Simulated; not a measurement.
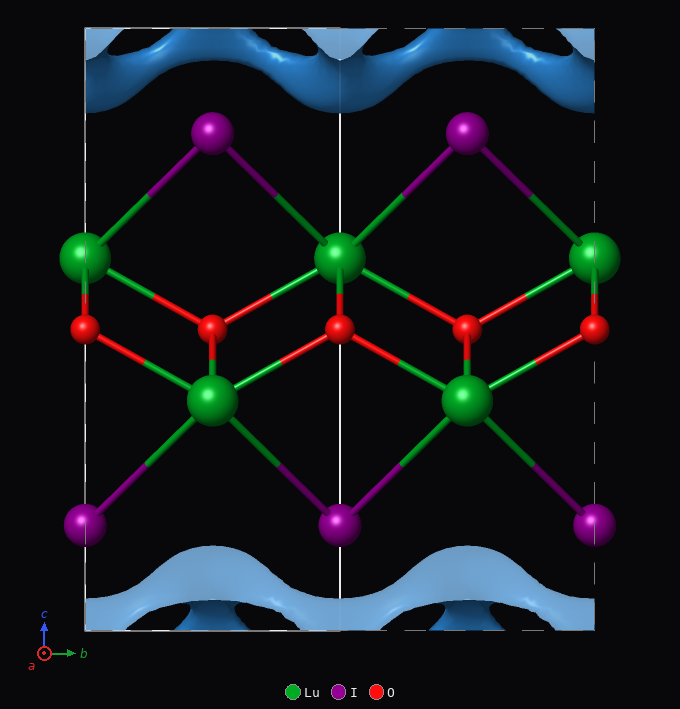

Crystal voids of LuIO (P4/nmm): the blue surface encloses the regions where the procrystal electron density, the sum of the densities of spherically averaged neutral Hartree-Fock atoms, is below 0.005 e/bohr³ (2×2×1 cells, view along the a axis). No self-consistent density enters. Pale faces close the region where the drawn box cuts it. From Rb on the atoms have core potentials, so only their outer electrons count. The usual level for crystal voids is 0.002 e/bohr³; this crystal has almost no region below it, so a higher level is used, which marks the interstitial space of lowest density.

Origin of the cell: the end point of a relaxation with DFT, PBE-D3(BJ), plane waves, PAW.

```cif
data_structure
_symmetry_space_group_name_H-M 'P4/nmm:1'
_symmetry_Int_Tables_number 129
_cell_length_a 3.8474
_cell_length_b 3.8474
_cell_length_c 9.0966
_cell_angle_alpha 90.000
_cell_angle_beta 90.000
_cell_angle_gamma 90.000
_cell_volume 134.65
loop_
_atom_site_label
_atom_site_type_symbol
_atom_site_symmetry_multiplicity
_atom_site_Wyckoff_symbol
_atom_site_fract_x
_atom_site_fract_y
_atom_site_fract_z
_atom_site_occupancy
Lu1 Lu 2 c 0.00000 0.50000 0.38172 1
I1 I 2 c 0.50000 0.00000 0.17485 1
O1 O 2 b 0.00000 0.00000 0.50000 1
```

What share of the cell is void by this measure?

The voids take about 4.9 % of the cell (6.6 Å³ of 134.7 Å³) and are bounded by about 31 Å² of surface per cell.

Are the voids connected in the whole crystal?

Where they connect, they form a two-dimensional network in layers parallel to (001).

How low does the density fall, and where?

To about 0.0034 e/bohr³ near 0.00, 0.00, 0.00 (fractional), 2.5 Å from the nearest nucleus.

At what density do the voids first join through the crystal?

At about 0.0042 e/bohr³, as a two-dimensional network in layers parallel to (001).
